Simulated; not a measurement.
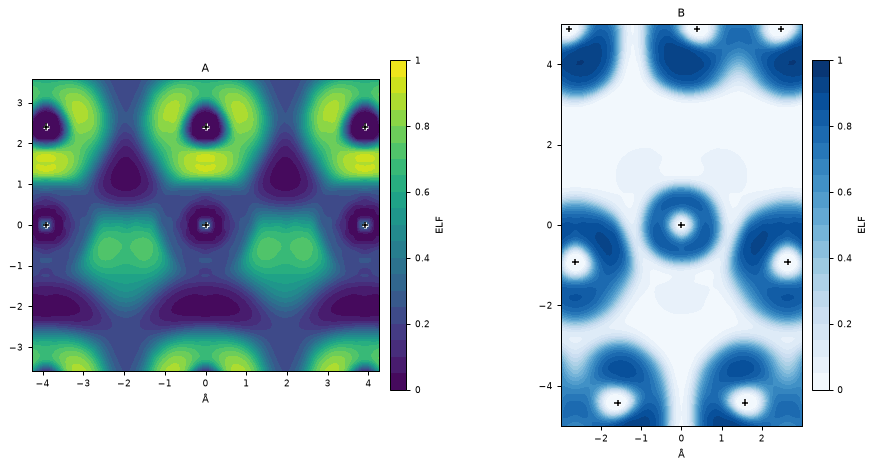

The ELF of 2 systems, each on a plane through atoms (crosses mark nuclei in the plane).

Theory: Kohn-Sham DFT of a periodic cell, r2SCAN, built-in PAW.

System 1: ZrS$_{3}$, the (010) plane of the conventional cell. Space group P2₁/m; a cell that goes back to a database of computed crystals (as listed there, or changed since), not necessarily the ambient phase; not relaxed (largest force 0.7 eV/Å); computed pressure about −5 GPa in this cell.

```
Zr S
1.0
     5.28005    0.00000    0.00000
     0.00000    3.72324    0.00000
    -1.21152    0.00000    9.29970
Zr S
2 6
Cartesian
  3.3546 0.9308 3.2382
  0.7139 2.7924 6.0615
  2.3031 2.7924 1.6385
  1.7654 0.9308 7.6612
  3.3544 2.7924 5.1408
  0.7141 0.9308 4.1589
  -0.3345 0.9308 7.6638
  4.4030 2.7924 1.6359
```

System 2: GaP, the (100) plane of the conventional cell. Space group P6₃mc; a cell that goes back to a database of computed crystals (as listed there, or changed since), not necessarily the ambient phase; computed pressure about −4 GPa in this cell.

### Which map belongs to which system?

Panel A is system 2, GaP: the plane holds Ga and P. Ga–P (2.41 Å): the ELF peaks at about 0.95 in the valence shell of P, 0.8 Å from its nucleus, and is about 0.80 at the midpoint. Panel B is system 1, ZrS$_{3}$: the plane holds Zr and S. S–S (2.10 Å): the ELF peaks at about 0.75 between the atoms, as expected for a covalent bond.

Of two timed runs behind this (r2SCAN single point; inputs of 4 to 8 atoms), the shorter needed 10 s of wall time and the longer 13 s, on 1 to 4 threads of Arm Neoverse V1 or Intel Xeon at 2.3 GHz. Launch command of the longer: `dft run input.yaml --threads 4 --pin off --max-ram 11264MiB --backend cpu --events-out ev --progress --plain --runs-dir out`. The hosts were shared with other jobs. The program was a development build.
